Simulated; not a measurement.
# ZrO2: a changed input and its effect

System: ZrO2 (Pc, 6 atoms in the cell).
Method of the first run: DFT r2SCAN, scalar-relativistic, plane waves, PAW, no spin polarisation.

The structure derives from an entry of the Crystallography Open Database. Text and figures count atoms from 1; the logs count them from 0 in places.

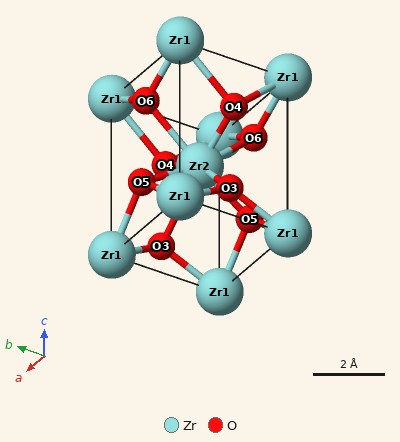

Fig. 1: The structure as given in the input (ball-and-stick view of the cell of the calculation, seen at an oblique angle; atoms are numbered from 1 in the order of the input). An atom can appear more than once, as a periodic image.

### The input, the first run
```yaml
crystal:
  lattice:
    - [3.60145267, 0.0, 0.0]
    - [0.0, 3.60145267, 0.0]
    - [0.0, 0.0, 5.2281148161]
  atoms:
    - { symbol: Zr, position: [-0.0093528343, 0.0003713886, 0.0] }
    - { symbol: Zr, position: [0.4906471657, 0.5003713886, 0.5] }
    - { symbol: O, position: [0.0555330778, 0.5000875634, 0.1967750514] }
    - { symbol: O, position: [-0.0022051449, 0.4977948551, 0.6967750514] }
    - { symbol: O, position: [0.5555330778, 8.75634e-05, 0.3032249486] }
    - { symbol: O, position: [0.4977948551, -0.0022051449, 0.8032249486] }
basis:
  ecutwfc: 500
kpoints:
  mp_grid: { grid: [6, 6, 6] }
hamiltonian:
  xc: r2scan
scf:
  occupations: { method: gaussian, width: 0.05 }
output:
  forces: true
  stress: true
  eigenvalues: true
```

Launched with:
```bash
dft run input.yaml --threads 2 --pin off --max-ram 5120MiB --backend cpu --events-out ev --progress --plain --runs-dir out
```

Hardware: 2 threads of Arm Neoverse V1, 24 GiB of memory available, shared host.

### Output, shortened to warnings, some set-up lines, iterations and results (the first run)
```
Basis set: ecut = 500 eV, 1739 PW (Γ), exchange–correlation on 108×108×160 points (64 copies of the dense FFT grid, shifted against one another)
Symmetry: 2 space group operations
k-points: 80 of 216 (time reversal used)
Initial density: superposition of atomic densities (neutral atoms: chi_scale 0, normalization atom), corrected by the library's trained network
[...]
SCF iter   1: F=—  HF=-10676.139351 eV  |F-HF|=—  |Δ(HF+E_count)|=         —  Δρ=1.52e-2  dr2=1.85e-1  dr2_τ=3.82e-1  ethr=1.77e-3  ⟨swp⟩=5.7  Hψ=9990  notcnv=0
SCF iter   2: F=—  HF=-10676.259426 eV  |F-HF|=—  |Δ(HF+E_count)|=   1.20e-1  Δρ=6.62e-3  dr2=1.25e-2  dr2_τ=6.78e-3  ethr=3.86e-4  ⟨swp⟩=2.0  Hψ=4604  notcnv=0  defer=160
SCF iter   3: F=—  HF=-10676.259214 eV  |F-HF|=—  |Δ(HF+E_count)|=   2.12e-4  Δρ=2.80e-3  dr2=2.49e-3  dr2_τ=3.54e-4  ethr=2.60e-5  ⟨swp⟩=2.7  Hψ=4067  notcnv=0  defer=80
SCF iter   4: F=—  HF=-10676.259272 eV  |F-HF|=—  |Δ(HF+E_count)|=   5.84e-5  Δρ=3.97e-4  dr2=4.65e-5  dr2_τ=1.10e-5  ethr=5.18e-6  ⟨swp⟩=2.1  Hψ=3963  notcnv=0  defer=80
SCF iter   5: F=—  HF=-10676.259299 eV  |F-HF|=—  |Δ(HF+E_count)|=   2.67e-5  Δρ=9.46e-5  dr2=5.47e-6  dr2_τ=5.01e-7  ethr=9.69e-8  ⟨swp⟩=2.1  Hψ=4157  notcnv=0  defer=80
SCF iter   6: F=—  HF=-10676.259299 eV  |F-HF|=—  |Δ(HF+E_count)|=   2.51e-7  Δρ=3.69e-5  dr2=8.01e-7  dr2_τ=9.83e-8  ethr=1.14e-8  ⟨swp⟩=2.0  Hψ=3507  notcnv=0  defer=80
SCF iter   7: F=—  HF=-10676.259299 eV  |F-HF|=—  |Δ(HF+E_count)|=   1.19e-7  Δρ=1.62e-5  dr2=1.91e-7  dr2_τ=1.08e-8  ethr=1.67e-9  ⟨swp⟩=2.0  Hψ=3358  notcnv=0  defer=80
SCF iter   8: F=-10676.259299 eV  HF=-10676.259299 eV  |F-HF|=3.09e-9  |Δ(HF+E_count)|=   3.23e-8  Δρ=2.72e-6  dr2=5.58e-9  dr2_τ=4.86e-10  ethr=2.08e-10  ⟨swp⟩=9.6  Hψ=9021  …
SCF 1 converged in 8 iterations: F = -10676.259299 eV  dr2 = 5.58e-9
SCF converged after 8 iterations
Free energy (F): -10676.259299 eV
Harris-Foulkes:  -10676.259299 eV  (|F-HF|=3.09e-9)
Internal energy: -10676.259299 eV  (E = F + TS)
E sigma→0 (E₀):  -10676.259299 eV
Fermi energy:    13.051680 eV
--- Per-component energies (eV) ---
  E_band       = -186.126977
  E_kinetic    = 1378.432713
  E_local      = -2354.940510  (includes V_loc(G=0)·N_el)
  E_nonlocal   = 339.344386
  E_hartree    = 778.731407
  E_xc         = -610.983929
  E_vxc        = -852.507063  (∫ρ·V_xc dr)
  E_paw        = -6579.249207  (= ΣΔE_a)
  E_vpaw       = -305.755046  (= ΣTr[D̂ρ^β])
  E_aug_tail   = 0.003935  (compensation charges beyond the density's cutoff)
  E_vtau       = 51.832078  (kinetic-family band-sum trace: ∫τ·v_τ [+ j·A + Jᵃ·Aᵃ] dr)
  E_ewald      = -3627.140846
  E_core_change = -0.457247  (= ΣΔE_core)
  E_smearing   = -0.000000  (= −TS)
  E_closure    = 0.000000  (closes the sum)
  Σ components = -10676.259299   (vs F -10676.259299, Δ=0.00e0)
--- Forces (eV/Å), atoms counted from 1 ---
  atom   1  Zr     0.19241024    -0.00563671    -0.12911457
  atom   2  Zr     0.19241024    -0.00563671     0.12911457
  atom   3  O     -0.18840005    -0.00022206    -0.28802818
  atom   4  O     -0.00399596     0.00586472     0.09916920
  atom   5  O     -0.18840005    -0.00022206     0.28802818
  atom   6  O     -0.00399596     0.00586472    -0.09916920
  max |Σ_I F_I| component: 2.85e-5 eV/Å
--- Stress (GPa, compression-positive) ---
        2.551469      -0.010183       0.000000
       -0.010182      -0.854089       0.000000
        0.000000       0.000000      -0.055217
  P = ⅓ Tr σ = 0.5474 GPa (5.474 kbar)
```

For the second run the input was changed thus:
```diff
-    - { symbol: Zr, position: [-0.0093528343, 0.0003713886, 0.0] }
-    - { symbol: Zr, position: [0.4906471657, 0.5003713886, 0.5] }
-    - { symbol: O, position: [0.0555330778, 0.5000875634, 0.1967750514] }
-    - { symbol: O, position: [-0.0022051449, 0.4977948551, 0.6967750514] }
-    - { symbol: O, position: [0.5555330778, 8.75634e-05, 0.3032249486] }
-    - { symbol: O, position: [0.4977948551, -0.0022051449, 0.8032249486] }
+    - { symbol: Zr, position: [0.0035073128, -0.0001392707, 0.0] }
+    - { symbol: Zr, position: [0.5035073128, 0.4998607293, 0.5] }
+    - { symbol: O, position: [-0.0208249042, 0.4999671637, 0.1967750514] }
+    - { symbol: O, position: [0.0008269293, 0.5008269293, 0.6967750514] }
+    - { symbol: O, position: [0.4791750958, -3.28363e-05, 0.3032249486] }
+    - { symbol: O, position: [0.5008269293, 0.0008269293, 0.8032249486] }
```

Predict how the results change.

With the same functional and potentials, the second run lies 5.4 meV per atom lower. The gap on the mesh goes from 4.62 to 4.65 eV. The pressure goes from 0.55 to 0.06 GPa. The largest force goes from 0.344 to 0.065 eV/Å. The SCF takes 7 iterations against 8.

### Output, shortened to warnings, some set-up lines, iterations and results (the second run)
```
Basis set: ecut = 500 eV, 1739 PW (Γ), exchange–correlation on 108×108×160 points (64 copies of the dense FFT grid, shifted against one another)
Symmetry: 2 space group operations
k-points: 80 of 216 (time reversal used)
Initial density: superposition of atomic densities (neutral atoms: chi_scale 0, normalization atom), corrected by the library's trained network
[...]
SCF iter   1: F=—  HF=-10676.170595 eV  |F-HF|=—  |Δ(HF+E_count)|=         —  Δρ=1.52e-2  dr2=1.84e-1  dr2_τ=3.82e-1  ethr=1.77e-3  ⟨swp⟩=5.7  Hψ=9960  notcnv=0
SCF iter   2: F=—  HF=-10676.291843 eV  |F-HF|=—  |Δ(HF+E_count)|=   1.21e-1  Δρ=6.61e-3  dr2=1.25e-2  dr2_τ=6.72e-3  ethr=3.84e-4  ⟨swp⟩=2.0  Hψ=4602  notcnv=0  defer=160
SCF iter   3: F=—  HF=-10676.291602 eV  |F-HF|=—  |Δ(HF+E_count)|=   2.41e-4  Δρ=2.79e-3  dr2=2.46e-3  dr2_τ=3.51e-4  ethr=2.61e-5  ⟨swp⟩=2.5  Hψ=4140  notcnv=0
SCF iter   4: F=—  HF=-10676.291654 eV  |F-HF|=—  |Δ(HF+E_count)|=   5.19e-5  Δρ=3.98e-4  dr2=4.61e-5  dr2_τ=1.10e-5  ethr=5.13e-6  ⟨swp⟩=2.1  Hψ=3977  notcnv=0
SCF iter   5: F=—  HF=-10676.291682 eV  |F-HF|=—  |Δ(HF+E_count)|=   2.84e-5  Δρ=9.28e-5  dr2=5.21e-6  dr2_τ=4.56e-7  ethr=9.60e-8  ⟨swp⟩=2.2  Hψ=4148  notcnv=0
SCF iter   6: F=—  HF=-10676.291682 eV  |F-HF|=—  |Δ(HF+E_count)|=   2.68e-7  Δρ=2.81e-5  dr2=5.53e-7  dr2_τ=4.44e-8  ethr=1.08e-8  ⟨swp⟩=2.0  Hψ=3520  notcnv=0
SCF iter   7: F=-10676.291682 eV  HF=-10676.291682 eV  |F-HF|=5.97e-8  |Δ(HF+E_count)|=   8.59e-8  Δρ=1.09e-5  dr2=7.98e-8  dr2_τ=4.42e-9  ethr=2.08e-10  ⟨swp⟩=5.6  Hψ=8770  …
SCF 1 converged in 7 iterations: F = -10676.291682 eV  dr2 = 7.98e-8
SCF converged after 7 iterations
Free energy (F): -10676.291682 eV
Harris-Foulkes:  -10676.291682 eV  (|F-HF|=5.97e-8)
Internal energy: -10676.291682 eV  (E = F + TS)
E sigma→0 (E₀):  -10676.291682 eV
Fermi energy:    13.045575 eV
--- Per-component energies (eV) ---
  E_band       = -186.099060
  E_kinetic    = 1378.161212
  E_local      = -2353.714211  (includes V_loc(G=0)·N_el)
  E_nonlocal   = 339.302535
  E_hartree    = 778.224637
  E_xc         = -610.938603
  E_vxc        = -852.427478  (∫ρ·V_xc dr)
  E_paw        = -6579.205869  (= ΣΔE_a)
  E_vpaw       = -305.702989  (= ΣTr[D̂ρ^β])
  E_aug_tail   = 0.004079  (compensation charges beyond the density's cutoff)
  E_vtau       = 51.820869  (kinetic-family band-sum trace: ∫τ·v_τ [+ j·A + Jᵃ·Aᵃ] dr)
  E_ewald      = -3627.668214
  E_core_change = -0.457247  (= ΣΔE_core)
  E_smearing   = -0.000000  (= −TS)
  E_closure    = -0.000000  (closes the sum)
  Σ components = -10676.291682   (vs F -10676.291682, Δ=0.00e0)
--- Forces (eV/Å), atoms counted from 1 ---
  atom   1  Zr    -0.04813987     0.00180077    -0.01611326
  atom   2  Zr    -0.04813987     0.00180077     0.01611326
  atom   3  O      0.04960340     0.00007723    -0.04135160
  atom   4  O     -0.00146880    -0.00188039     0.01436195
  atom   5  O      0.04960340     0.00007723     0.04135160
  atom   6  O     -0.00146880    -0.00188039    -0.01436195
  max |Σ_I F_I| component: 1.05e-5 eV/Å
--- Stress (GPa, compression-positive) ---
        0.357061      -0.001739       0.000000
       -0.001739      -0.152695       0.000000
        0.000000       0.000000      -0.036145
  P = ⅓ Tr σ = 0.0561 GPa (0.561 kbar)
```

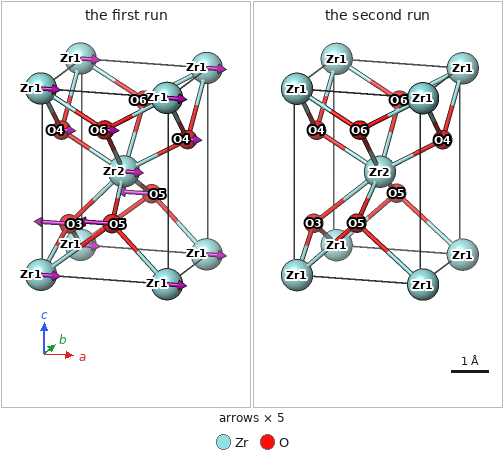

Fig. 2: The two input geometries at one scale (ball-and-stick view of the cell of the calculation, seen slightly off an axis). The pink arrows on the first give the shifts of the atoms relative to the cell, with their mean removed, magnified 5 times. The largest moves, 0.20 Å, are those of O3 and O5. Largest moves by element: O 0.20 Å, Zr 0.12 Å. (The mean shift of all atoms is removed.) The cell doesn't change. Among the contacts that change: Zr1–O5 2.579 → 2.334 Å, Zr1–O6 2.096 → 2.066 Å, Zr1–O3 2.086 → 2.076 Å, Zr1–O4 2.406 → 2.397 Å.

### The two runs side by side

```csv
quantity,the first run,the second run
outcome,converged,converged
free energy per atom (eV),−1779.3765,−1779.3819
gap on the mesh (eV),4.62,4.65
pressure (GPa),0.55,0.06
largest force (eV/Å),0.344,0.065
SCF iterations,8,7
irreducible k-points,80,80
plane waves at Γ,1739,1739
wall time (shared host),19 s,18 s
```
